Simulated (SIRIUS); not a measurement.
## Li2Se: 7 runs along one coordinate

System: Li2Se (Fm-3m, 3 atoms in the cell).
Method: Kohn-Sham DFT of a periodic cell, PBEsol, dojo-sr-pbesol-0.4.1-standard, no spin polarisation (SIRIUS 7.10.0).

The 7 runs differ only in the geometry, by an even scaling of the cell at fixed fractional positions. The structure derives from an entry of the Crystallography Open Database.

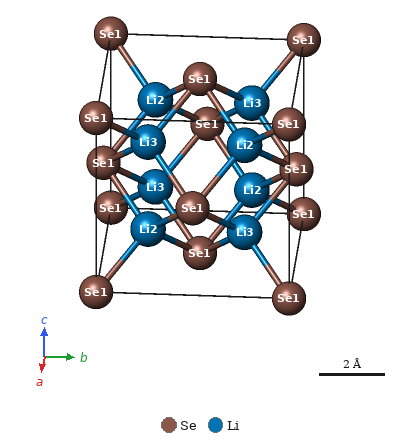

Figure 1. The structure of run 4 (ball-and-stick view of the cell 4 times as large as that of the calculation, set on its symmetry axes, seen at an oblique angle; atoms are numbered from 1 in the order of the input).

### Input of run 4
```
{
  "control": {
    "processing_unit": "cpu",
    "verbosity": 2,
    "num_bands_to_print": 19,
    "print_forces": true,
    "print_stress": true
  },
  "parameters": {
    "electronic_structure_method": "pseudopotential",
    "xc_functionals": ["XC_GGA_X_PBE_SOL", "XC_GGA_C_PBE_SOL"],
    "gk_cutoff": 9.3,
    "pw_cutoff": 18.6,
    "ngridk": [8, 8, 8],
    "shiftk": [0, 0, 0],
    "smearing": "fermi_dirac",
    "smearing_width": 0.0018374661,
    "num_bands": 19,
    "num_mag_dims": 0,
    "num_dft_iter": 100,
    "energy_tol": 1e-08,
    "density_tol": 1e-06
  },
  "iterative_solver": {
    "type": "davidson",
    "min_tolerance": 1e-09,
    "tolerance_scale": [0.1, 0.25]
  },
  "mixer": {
    "type": "anderson",
    "beta": 0.7,
    "max_history": 8
  },
  "settings": {
    "tol_ne": 1e-10,
    "pseudo_grid_cutoff": 6.5
  },
  "unit_cell": {
    "lattice_vectors": [
      [0.0, 0.707106781187, 0.707106781187],
      [0.707106781187, 0.0, 0.707106781187],
      [0.707106781187, 0.707106781187, 0.0]
    ],
    "lattice_vectors_scale": 8.0241101346,
    "atom_coordinate_units": "lattice",
    "atom_types": ["Se", "Li"],
    "atom_files": {
      "Li": "Li.json",
      "Se": "Se.json"
    },
    "atoms": {
      "Se": [
        [0.0, 0.0, 0.0]
      ],
      "Li": [
        [0.75, 0.75, 0.75],
        [0.25, 0.25, 0.25]
      ]
    }
  }
}
```

Command:
```bash
upf_to_json Li.upf
upf_to_json Se.upf
OMP_NUM_THREADS=1 sirius.scf --input=sirius.json --output=out.json --task=0
```

Lattice vectors (Å) and fractional positions of run 4:
```
   0.000000    3.002500    3.002500
   3.002500    0.000000    3.002500
   3.002500    3.002500    0.000000
Se  0.000000  0.000000  0.000000
Li  0.750000  0.750000  0.750000
Li  0.250000  0.250000  0.250000
```

Run 5 has the same physical settings and fractional positions; its lattice vectors (Å) are:
```
   0.000000    3.022385    3.022385
   3.022385    0.000000    3.022385
   3.022385    3.022385    0.000000
```

### Results, with one run withheld

| run | volume per atom (Å³) | free energy per atom, from the lowest run given (meV) | pressure (GPa) | gap on the mesh (eV) |
| --- | --- | --- | --- | --- |
| 1 | 16.962 | 1.79 | 1.18 | 2.79 |
| 2 | 17.323 | 0.03 | 0.38 | 2.81 |
| 3 | 17.684 | 0.00 | −0.35 | 2.83 |
| 4 | 18.045 | 1.52 | −1.01 | 2.84 |
| 5 | 18.406 | ? | ? | ? |
| 6 | 18.767 | 8.67 | −2.14 | 2.87 |
| 7 | 19.128 | 14.03 | −2.63 | 2.89 |

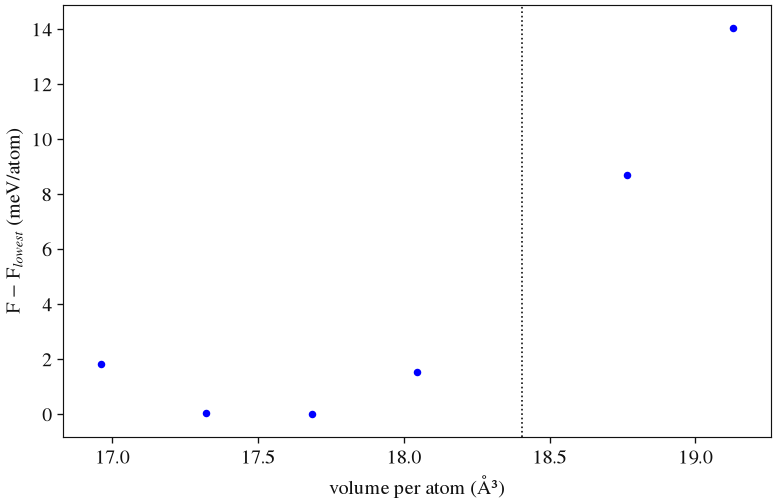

Figure 2. Free energy per atom of the runs given; the dotted line marks run 5.

What should run 5 give?

A cubic polynomial in V^(−2/3) (the Birch–Murnaghan form), fitted to the 6 runs given, misses them by under 0.01 meV per atom. With x = V^(−2/3) − 0.14582 Å⁻², it reads F = 1.0246 − 979.17 x + 1.9729e+05 x² − 54527 x³ (meV per atom). At run 5 it gives 4.46 meV per atom, and the run itself gives 4.46. The slope of the fit gives a pressure −dF/dV of −1.60 GPa there, and the run prints −1.60 GPa. The fit has its minimum at 17.509 Å³ per atom, where V d²F/dV² gives 35.2 GPa: the bulk modulus at this level, since symmetry fixes the shape and the positions. The gap on the mesh goes, without turning, from 2.79 eV in run 1 to 2.89 eV in run 7; run 5 has 2.86 eV. These are gaps of this functional on this mesh, which can miss the band edges; they aren't the measured gap.

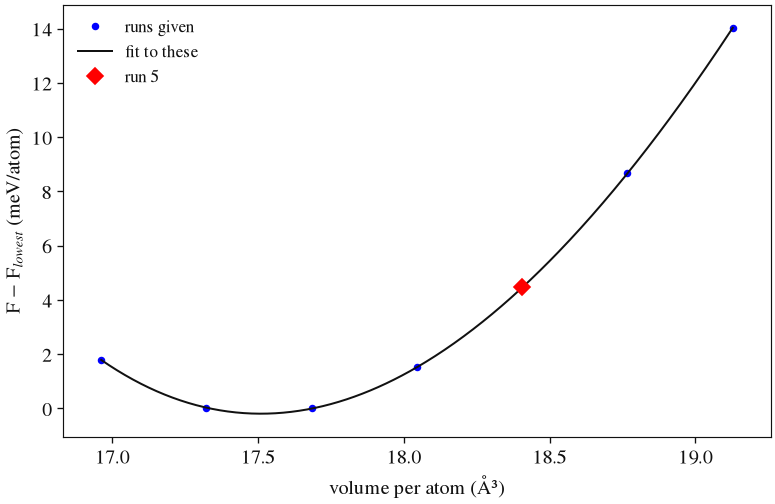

Figure 3. The fit and the withheld run.

### Some lines of the output (run 5)
```
[...]
[find] band gap (eV)                  :       2.85964960
[find] Efermi                         :       0.17239604
[find] Total energy                   :    -135.55619983 (Ha),    -271.11239965 (Ry)
[find] Free energy (E-TS)             :    -135.55619983 (Ha),    -271.11239965 (Ry)
[find] band gap (eV)                  :       2.85938117
[find] Efermi                         :       0.17240581
[find] Total energy                   :    -135.55619983 (Ha),    -271.11239966 (Ry)
[find] Free energy (E-TS)             :    -135.55619983 (Ha),    -271.11239966 (Ry)
[find] band gap (eV)                  :       2.85936881
[find] Efermi                         :       0.17240481
[find] band gap (eV)                  :       2.85936606
[find] Efermi                         :       0.17240496
[find] band gap (eV)                  :       2.85936144
[find] Efermi                         :       0.17240499
```

Time and hardware: 7 timed runs behind this (PBEsol single point; inputs of 3 atoms) took 58 to 70 s of wall time each (median 61 s), on one thread of Arm Neoverse V1. The hosts were shared with other jobs.
